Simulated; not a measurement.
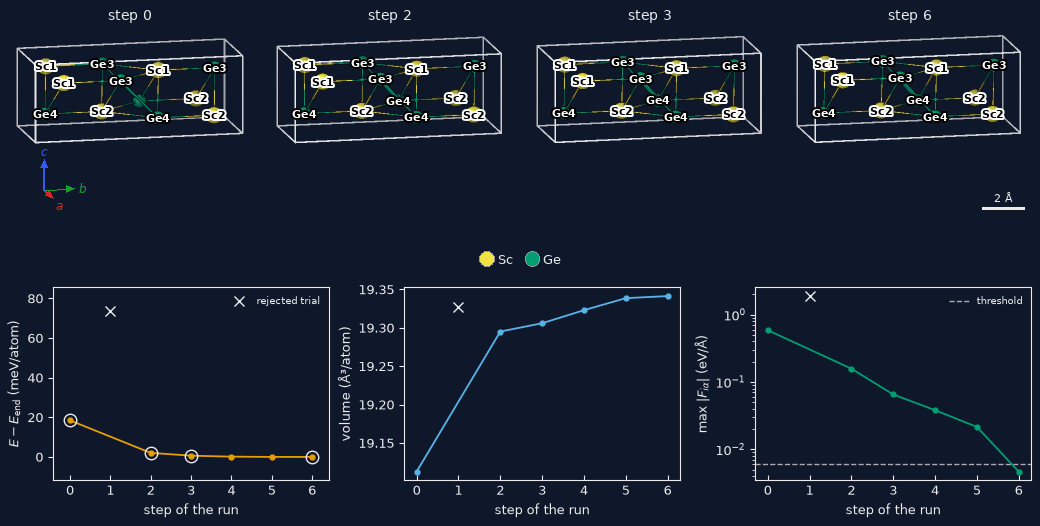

Frames of a relaxation of solid ScGe (set up in Cmcm) (coarse preliminary run), marked on the history of the run. A ball-and-stick model of the conventional cell (2 times the calculation's cell), seen slightly off an axis. Lengths and directions refer to the drawn axes.

Case: input drawn at random.

All numbers below come from DFT PBE, scalar-relativistic, plane waves, PAW.

Input file:
```yaml
crystal:
  lattice:
    - [2.0048454203, -5.0508365081, 0.0]
    - [2.0048454203, 5.0508365081, 0.0]
    - [0.0, 0.0, 3.77495441]
  atoms:
    - { symbol: Sc, position: [0.86300927, 0.13699073, 0.75] }
    - { symbol: Sc, position: [0.13699073, 0.86300927, 0.25] }
    - { symbol: Ge, position: [0.58950717, 0.41049283, 0.75] }
    - { symbol: Ge, position: [0.41049283, 0.58950717, 0.25] }
basis:
  ecutwfc: 420
kpoints:
  mp_grid: { grid: [2, 2, 2] }
hamiltonian:
  xc: pbe
scf:
  occupations: { method: gaussian, width: 0.1 }
output:
  forces: true
  stress: true
  eigenvalues: true
relax:
  adjacent_minimum: "off"
  f_tol: 0.006
  max_steps: 10
  cell: {}
```

Command:
```bash
dft run input.yaml --threads 1 --pin off --max-ram 1331MiB --backend cpu --events-out ev --progress --plain --runs-dir out
```

### Describe the path.

The run was cut off at its time limit before it had confirmed the relaxation, so the last structure need not be the relaxed one. The largest moves relative to the cell, 0.044 Å, are those of Ge3 and Ge4. Ge3 goes along +b. By element the largest moves are Ge 0.044 Å, Sc 0.022 Å. The volume changes by +1.2 %, with a 4.010 → 3.926 Å (−2.1 %), b 10.102 → 10.014 Å (−0.9 %), c 3.775 → 3.935 Å (+4.2 %). Among the contacts that change: Sc1–Ge3 3.042 → 2.950 Å, Sc1–Ge3 (another image) 2.763 → 2.806 Å, Sc1–Ge4 2.795 → 2.824 Å, Ge3–Ge4 2.614 → 2.603 Å. The space group stays Cmcm (No. 63). After 5 accepted moves (6 points after the start) the energy has fallen by 18.4 meV per atom. Largest force component: 0.59 eV/Å at the start, 0.0047 eV/Å at the end. The pressure goes from 0.60 to −0.01 GPa. The line search rejected the trial step at point 1 of the run, counted from 0. From step 0 to 2: Sc atoms move most (0.04 Å), volume +1.0 %, energy −16.4 meV per atom. From step 2 to 3: energy −1.4 meV per atom. From step 3 to 6: volume +0.2 %, energy −0.6 meV per atom.

The PBE cell relaxation behind this (4 atoms in its input) was stopped at its time limit after 8.1 s of wall time on one thread (processor not recorded). The program was a development build.
